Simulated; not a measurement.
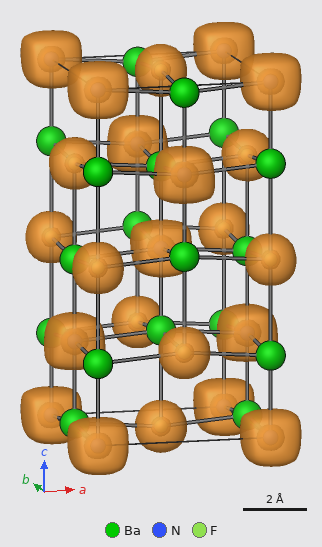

Figure 1: Ba$_{2}$NF. Isosurface of the ELF at 0.7 (orange), seen slightly off an axis. Core shells and regions of very low density are left out. Sticks mark near contacts.

Space group I4₁/amd; a structure from a database of computed crystals, not necessarily the ambient phase; started from the database structure prototype, which need not be the ambient phase.

Theory: DFT, HSE06, plane waves, PAW.

Core electrons are frozen (PAW), and the valence fields are smoothed inside the atomic spheres.

Where are the electrons localised?

The surface consists of four regions wrapped around F (the valence shell of each) and four regions wrapped around N (the valence shell of each), counted in one cell of 16 atoms. Regions shared between cells count once.

Values along the shortest contacts:
Ba–N (2.65 Å): the ELF is about 0.20 at the midpoint (a closed-shell, largely ionic contact). Ba–F (2.85 Å): the ELF is about 0.10 at the midpoint: a closed-shell, largely ionic contact.

Run time: the HSE06 single point behind this (8 atoms in its input) took 8.8 min of wall time on 4 threads of Intel Xeon at 2.5 GHz (Skylake/Cascade Lake), with a peak memory of 3.6 GiB. The host was shared, and the program was a development build.
